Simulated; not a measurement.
This input was run:

```
crystal:
  lattice:
    - [2.839427007, 0.0, 0.0]
    - [0.0, 2.839427007, 0.0]
    - [0.0, 0.0, 23.023334274]
  atoms:
    - { symbol: Al, position: [0.5, 0.5, 0.369190661] }
    - { symbol: Al, position: [0.0, 0.0, 0.456396887] }
    - { symbol: Al, position: [0.5, 0.5, 0.543603113] }
    - { symbol: Al, position: [0.0, 0.0, 0.630809339] }
basis:
  ecutwfc: 420
kpoints:
  mp_grid: { grid: [10, 10, 1] }
hamiltonian:
  xc: pbesol
scf:
  occupations: { method: gaussian, width: 0.1 }
output:
  forces: true
  eigenvalues: true
relax:
  adjacent_minimum: "off"
  f_tol: 0.03
  max_steps: 70
  constraints: [{ sites: [0, 1] }]
efield:
  axis: 3
  dipole_correction: true
```

What does the potential across the slab give for the work function?

The work function is 4.36 eV on the top face and 4.37 eV on the bottom face. The two vacuum levels nearly agree, so the slab has next to no dipole along its normal. The outermost atoms are 6.2 Å apart, which leaves 16.9 Å of vacuum in a cell 23.0 Å high.

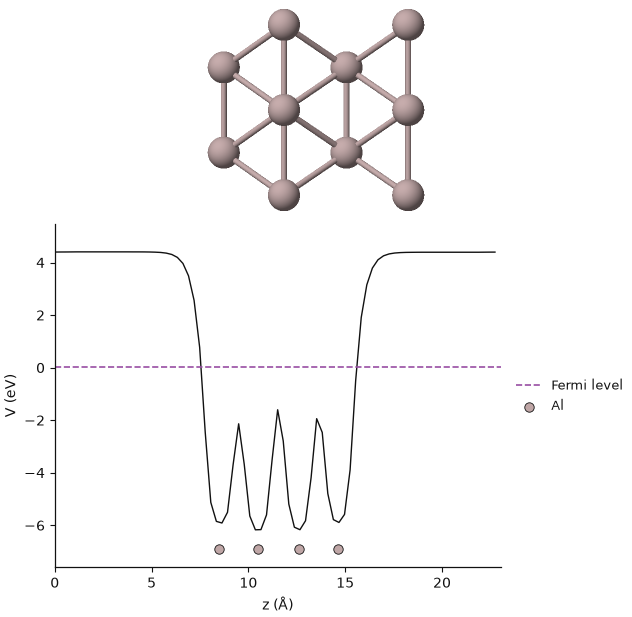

Plane-averaged electrostatic potential energy of an electron across the slab; circles at the bottom mark the heights of the atoms (positions after relaxation). The structure is drawn too.

Simulated data, not a measurement (program: the program).

A run of the PBEsol relaxation behind this (4 atoms in its input) needed 26 s of wall time on one thread of AMD EPYC 7R43 (Zen 3), with a peak memory of 0.41 GiB. The command was `dft run input.yaml --threads 1 --pin off --max-ram 2560MiB --backend cpu --events-out ev --progress --plain --runs-dir out`. The host was shared with other jobs. The program was a development build.
